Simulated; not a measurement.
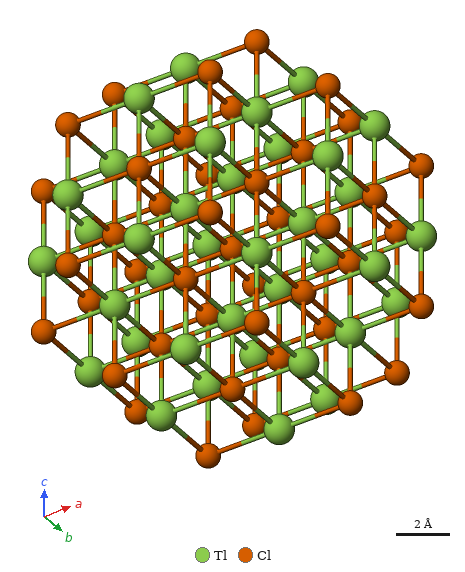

Starting structure of solid TlCl (built on the database structure type). The picture is a ball-and-stick view of the conventional cell (4 times the calculation's cell), seen from a free direction. Lengths and directions refer to the drawn axes.

Theory: DFT, PBEsol, plane waves, PAW.

Input
```yaml
crystal:
  lattice:
    - [0.0, 3.2195507644, 3.2195507644]
    - [3.2195507644, 0.0, 3.2195507644]
    - [3.2195507644, 3.2195507644, 0.0]
  atoms:
    - { symbol: Tl, position: [0.0, 0.0, 0.0] }
    - { symbol: Cl, position: [0.5, 0.5, 0.5] }
kpoints:
  mp_grid: { grid: [6, 6, 6] }
hamiltonian:
  xc: pbesol
scf:
  occupations: { method: fermi_dirac, width: 0.03 }
relax:
  f_tol: 0.01
  cell: {}
  max_steps: 120
output:
  write_density: true
  write_potential: true
  elf: true
  volumetric_format: npy
```

Command:
```bash
dft run input.yaml --threads 2 --pin off --max-ram 29491MiB --backend cpu --events-out ev --progress --plain --runs-dir out
```

**Predict the outcome.**

The energy falls by 5.4 meV per atom in 2 accepted moves (3 points after the start). All forces vanish by symmetry, so only the cell relaxes. Pressure: −1.02 GPa at the start and 0.05 GPa at the end. The SCF was repeated once at an unchanged geometry on a basis and grid sized afresh for the cell, which shifted the energy by 0.2 meV per atom at most. No atom moves by more than 0.005 Å relative to the cell. The volume changes by −5.0 %, with a = b = c 6.439 → 6.330 Å (−1.7 %). Some distances before and after: Tl1–Cl2 3.220 → 3.165 Å. The space group stays Fm-3m (No. 225). The run took 1.6 s on 2 threads of AMD EPYC 7R13 Processor (Zen 3) (shared host), peak memory 0.47 GiB.

The end point in the same view:

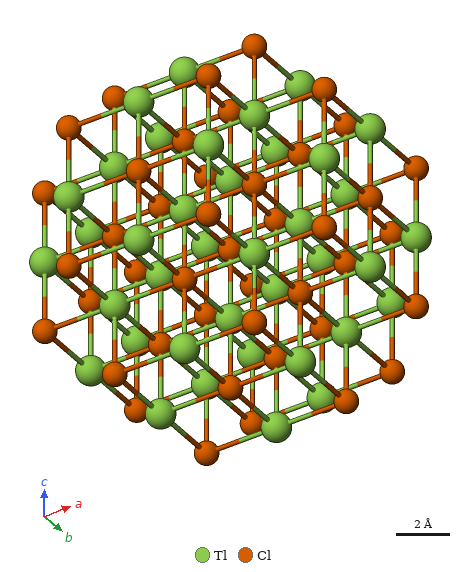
